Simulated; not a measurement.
Ni2Si: single-point calculation (part 1 of 2)

The run: single-point calculation of Ni2Si (12 atoms in the cell). Method and program: DFT PBEsol, scalar-relativistic, plane waves, PAW, spin-polarised.

The structure derives from an entry of the Crystallography Open Database. Figures and captions count atoms from 1; the log counts them from 0 in places.

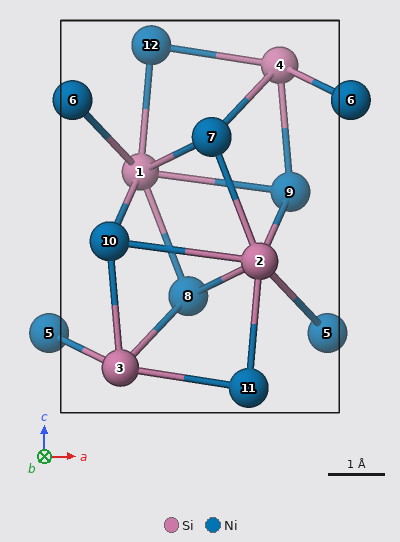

*The structure as given in the input (ball-and-stick view of the cell of the calculation, along the b axis; atoms are numbered from 1 in the order of the input). An atom can appear more than once, as a periodic image.*

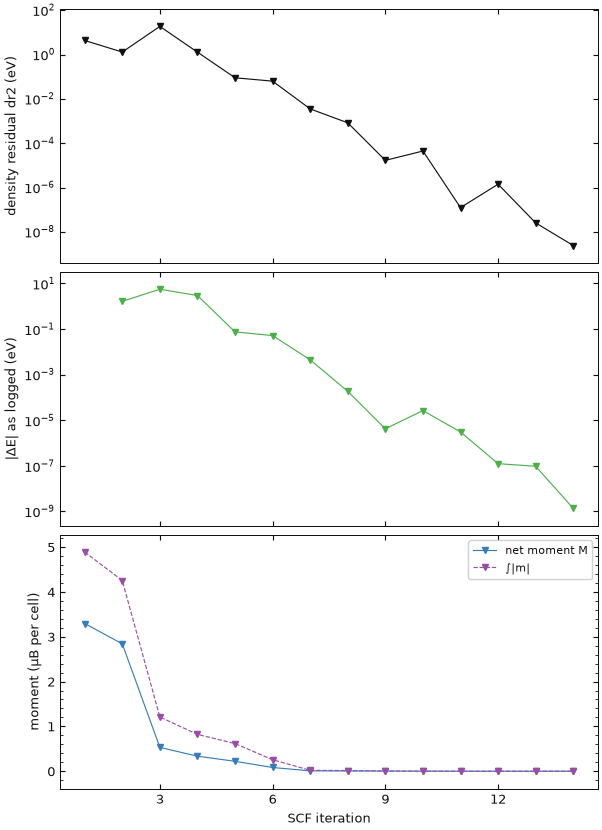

*Convergence of the self-consistent field: density residual dr2, size of the energy change and magnetic moment against the SCF iteration.*

The residual falls unevenly and jumps up by a factor of two or more 3 times on the way down. The net moment goes from 3.3 to 0.0 μB per cell, and ∫|m| falls to zero.

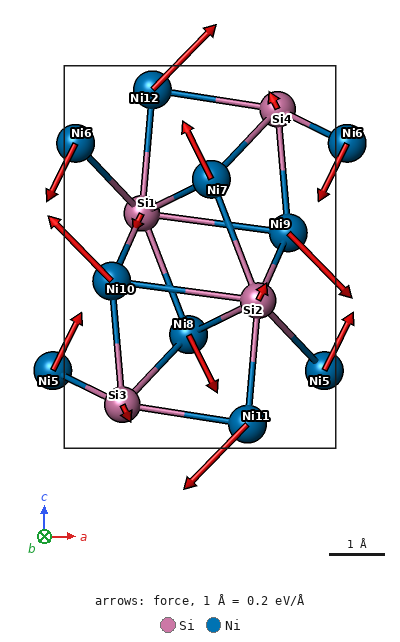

*Forces on the atoms as red arrows (ball-and-stick view of the cell of the calculation, along the b axis; atoms are numbered from 1 in the order of the input).*

The largest act on Ni9, Ni10, Ni11, Ni12 (0.34 eV/Å); Ni5, Ni6, Ni7, Ni8 (0.24 eV/Å). The geometry is not a stationary point of this energy.

The input that produced these results follows, with the program's output.

Input file
```yaml
crystal:
  lattice:
    - [4.99, 0.0, 0.0]
    - [0.0, 3.72, 0.0]
    - [0.0, 0.0, 7.03]
  atoms:
    - { symbol: Si, position: [0.286, 0.75, 0.614] }
    - { symbol: Si, position: [0.714, 0.25, 0.386] }
    - { symbol: Si, position: [0.214, 0.25, 0.114] }
    - { symbol: Si, position: [0.786, 0.75, 0.886] }
    - { symbol: Ni, position: [0.958, 0.75, 0.203], spin: 2.0 }
    - { symbol: Ni, position: [0.042, 0.25, 0.797], spin: 2.0 }
    - { symbol: Ni, position: [0.542, 0.25, 0.703], spin: 2.0 }
    - { symbol: Ni, position: [0.458, 0.75, 0.297], spin: 2.0 }
    - { symbol: Ni, position: [0.825, 0.75, 0.563], spin: 2.0 }
    - { symbol: Ni, position: [0.175, 0.25, 0.437], spin: 2.0 }
    - { symbol: Ni, position: [0.675, 0.25, 0.063], spin: 2.0 }
    - { symbol: Ni, position: [0.325, 0.75, 0.937], spin: 2.0 }
basis:
  ecutwfc: 420
kpoints:
  mp_grid: { grid: [4, 6, 4] }
hamiltonian:
  xc: pbesol
scf:
  occupations: { method: gaussian, width: 0.1 }
  lower_state_search: "off"
output:
  forces: true
  stress: true
  eigenvalues: true
  populations: true
magnetization:
  spin_polarized: true
```

Command:
```bash
dft run input.yaml --threads 4 --pin off --max-ram 10240MiB --backend cpu --events-out ev --progress --plain --runs-dir out
```

What the program printed
```
Engine: dft, x86_64-unknown-linux-gnu
Pseudopotentials: kind: paw
Pseudopotential: Si, paw, valence charge 4, recommended cutoff 420 eV (normal), Si.paw
Pseudopotential: Ni, paw, valence charge 18, recommended cutoff 420 eV (normal), Ni.paw
Functional definition: PBEsol
  exchange = pbesol_x
  correlation = pbesol_c
Crystal: 12 atoms, lattice volume = 130.496 Å³
Basis set: ecut = 420 eV, 2559 PW (Γ), exchange–correlation on 72×50×96 points (8 copies of the dense FFT grid, shifted against one another)
Bands: 106, of which v1, the nominal top of the filled ones, is band 80 counted from 1 (79 counted from 0)
Symmetry: 8 space group operations
Space group: Pnma (ITA 62), of the structure as read, at distance tolerance 5.1e-5 Å
Magnetic group: BNS 62.441 (UNI 539), of the structure as read, at distance tolerance 5.1e-5 Å
k-points: 36 of 96
Non-local potential: Si, projectors of the file, l = 0: 2, l = 1: 2, l = 2: 2
Non-local potential: Ni, projectors of the file, l = 0: 3, l = 1: 2, l = 2: 3, l = 3: 1
PAW form: soft (Blöchl's): semilocal exchange-correlation on the pseudo side does not see the compensation charge
PAW frozen core: Si, regenerated for the run's functional, and the local potential with it (the file was generated under x = pbe(κ = 0.804, μ = 0.2195149727645171), c = pbe(β = 0.06672455060314922))
PAW frozen core: Ni, regenerated for the run's functional, and the local potential with it (the file was generated under x = pbe(κ = 0.804, μ = 0.2195149727645171), c = pbe(β = 0.06672455060314922))
PAW one-centre angular grid: Si, 110 points (default); XC on 64 Gauss nodes
PAW one-centre angular grid: Ni, 590 points (default); XC on 64 Gauss nodes
Initial density: superposition of atomic densities (chi_scale 0.1, normalization cell)
Starting moments: Σ|m| = 16 μB on 8 of 12 sites
Initial wavefunctions: pseudopotential atomic-orbital guess
Functional: x = pbesol(κ = 0.804, μ = 0.12345679012345678), c = pbesol(β = 0.046)
iter 1 solved again at ethr=2.76e-3 eV; its pass at ethr=3.10e-3 eV (dr2=4.41e0 eV) is discarded
```
